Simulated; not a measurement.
Given this structure:

```cif
data_structure
_symmetry_space_group_name_H-M 'I 4/m m m'
_symmetry_Int_Tables_number 139
_cell_length_a 5.2082
_cell_length_b 5.2082
_cell_length_c 6.6286
_cell_angle_alpha 90.000
_cell_angle_beta 90.000
_cell_angle_gamma 90.000
_cell_volume 179.80
loop_
_atom_site_label
_atom_site_type_symbol
_atom_site_symmetry_multiplicity
_atom_site_Wyckoff_symbol
_atom_site_fract_x
_atom_site_fract_y
_atom_site_fract_z
_atom_site_occupancy
Na1 Na 4 d 0.50000 0.00000 0.75000 1
H1 H 8 h 0.22320 0.22320 0.00000 1
Pt1 Pt 2 a 0.00000 0.00000 0.00000 1
```

Summarise the structure in words.

Answer. It has the composition Na₂H₄Pt. The structure has I4/mmm (No. 139) symmetry and a body-centred tetragonal lattice. Atoms per cell: 14 (4 Na, 8 H, 2 Pt). The polyhedra are PtH4 squares; they share no atoms with one another. Each Na atom is coordinated by eight H in a distorted cubic arrangement at 2.49 Å. H sits among four Na and one Pt in a distorted square pyramidal arrangement (2.49 Å to Na, 1.64 Å to Pt). Pt bonds to four H in a square planar arrangement at 1.64 Å. The bonds build a three-dimensional framework.

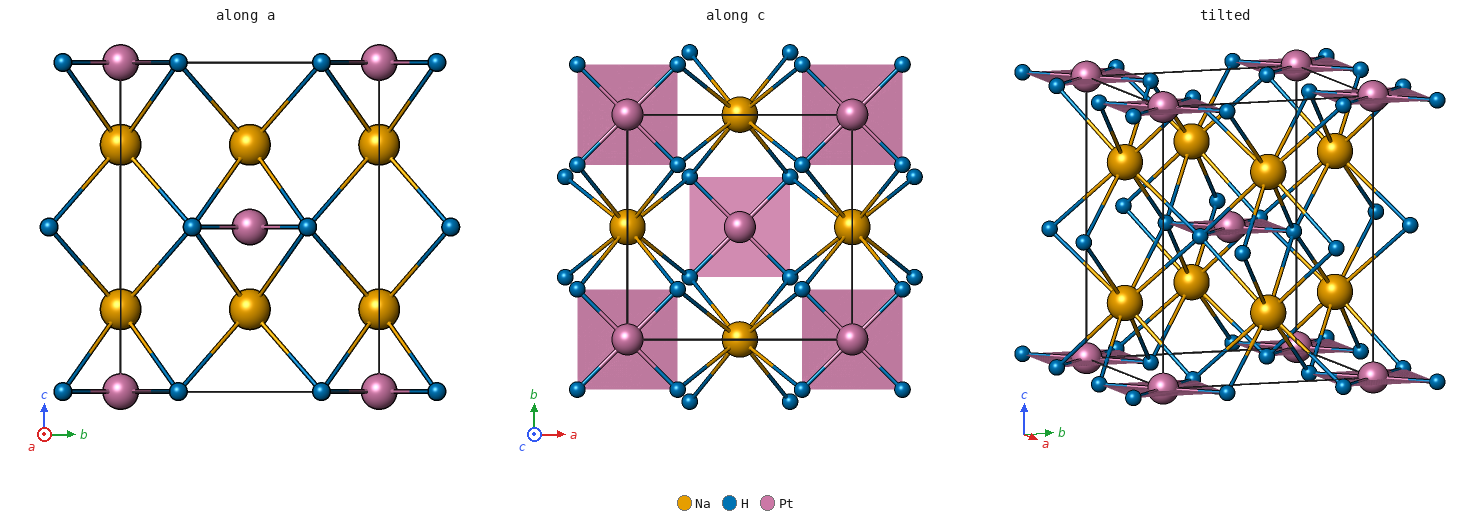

The image is a polyhedral drawing of a crystal, viewed along the a axis, along the c axis and slightly off an axis. The box is the conventional unit cell; atoms on or close to its faces, edges and corners are drawn wherever they repeat. A few atoms beyond the faces are included. Colours: sodium orange, hydrogen blue, platinum pink.

Provenance: a structure as deposited in the Crystallography Open Database. Earlier steps of the study may have refined or changed the cell and positions. It went into a calculation with the program.

Cost: the r2SCAN single point behind this (7 atoms in its input) took 6.7 s (wall time) on 2 threads of AMD EPYC 7R13 (Zen 3), with a peak memory of 0.94 GiB. The command was `dft run input.yaml --threads 2 --pin off --max-ram 20275MiB --backend cpu --events-out ev --progress --plain --runs-dir out`. The host was shared, so the time is rough. The program was a development build.
